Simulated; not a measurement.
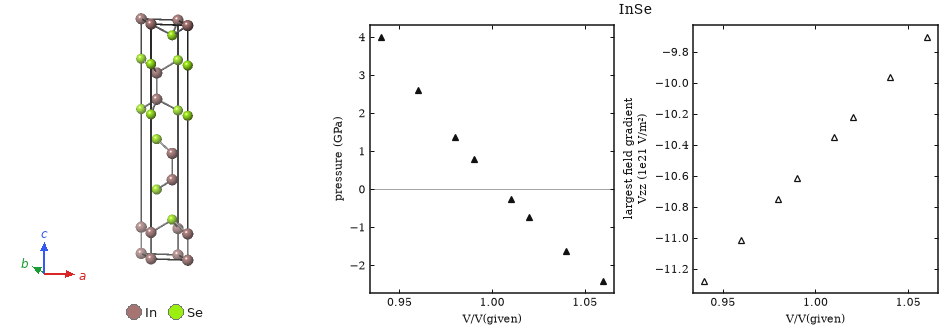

Calculation: periodic Kohn-Sham DFT of a crystal at fixed atoms, scaled to the stated factor times the given cell; pressure positive in compression. Level: PBEsol.

method frozen-core PAW; relativity scalar; k mesh 7×7×7; occupations Fermi–Dirac; smearing width 0.01 eV; wave cutoff 420 eV; PAW set soft_2.

Cell as given: a = 8.631 Å, b = 8.631 Å, c = 8.631 Å, α = 26.80°, β = 26.80°, γ = 26.80°; 4 atoms.

**Figure.** Pressure and largest field gradient Vzz against V/V(given) for InSe, space group R3m (No. 160). The conventional cell is drawn beside the plot.

V(given) is 28.81 Å³/atom.

The pressure falls from 4.001 GPa at V/V(given) 0.94 to −2.411 GPa at 1.06, and changes sign near 1.01. The largest field gradient Vzz rises from −11.278 1e21 V/m² at V/V(given) 0.94 to −9.705 1e21 V/m² at 1.06. The volume at zero pressure from a fit of the pressures is 28.9 Å³/atom. The bulk modulus from that fit is 51.2 GPa.

Caveats: PAW files made with PBE; field gradient without spin-orbit coupling on heavy atoms; shape and atomic fractions are frozen while scaling, which makes layered, chain and framework solids too stiff.

Timing: 8 timed runs behind this (inputs of 4 atoms) took 8.8 to 12 s of wall time each (median 9 s), on one thread of Intel Xeon 6975P-C (Granite Rapids). Launch command: `dft run input.yaml --threads 1 --pin off --max-ram 6144MiB --backend cpu --events-out ev --progress --plain --runs-dir out`. The hosts were shared with other jobs. The program was a development build.
